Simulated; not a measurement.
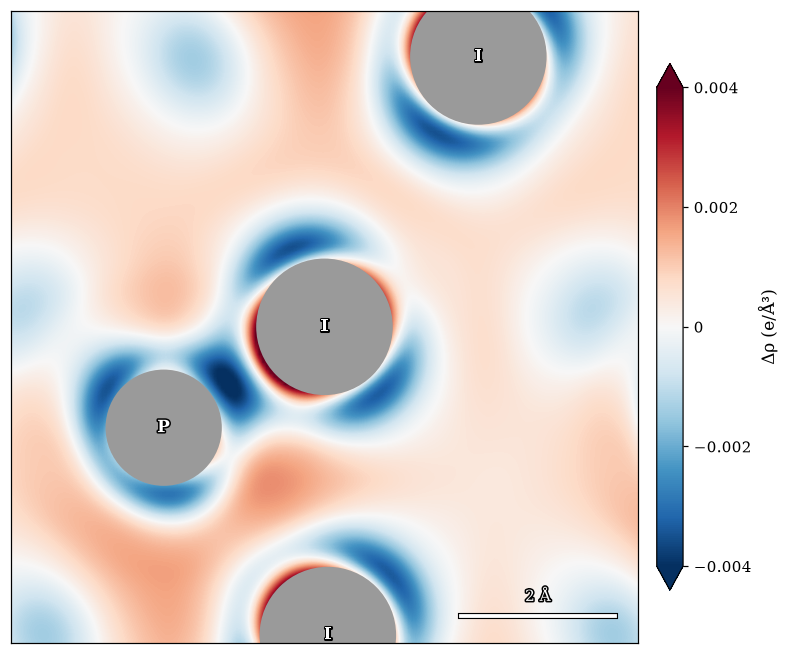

PI2: difference of two self-consistent densities at the same geometry, ρ(PBEsol) − ρ(PBE), on the (111) plane of the conventional cell. Grey discs cover the cores, where the PAW densities can't be compared. Cores are masked to 0.8 Å (P) and 0.9 Å (I).

Space group P-1. Spin-orbit coupling, left out here, splits and shifts the levels of such heavy elements, by tenths of an eV up to several eV.

Both runs: unnamed code, scalar-relativistic, plane waves and PAW, same cutoff, k-points and PAW files (made with PBE).

Question: What differs between the two levels of theory?

Answer: Against PBE, and outside the masked cores, the largest gain lies at the edge of the masked core of I, and the largest loss lies at the edge of the masked core of P.
Bader charges are P +0.21 and I −0.11 e with PBE and P +0.22 and I −0.11 e with PBEsol.
At this volume the pressure is 2 GPa with PBE and 0 GPa with PBEsol.
The gap on the mesh is 1.60 eV with PBE and 1.54 eV with PBEsol.

Time and hardware: of two timed runs behind this (inputs of 6 atoms), the shorter took 33 s of wall time and the longer 37 s, on 2 threads of Arm Neoverse V2. The hosts were shared, so the times are rough. The program was a development build.
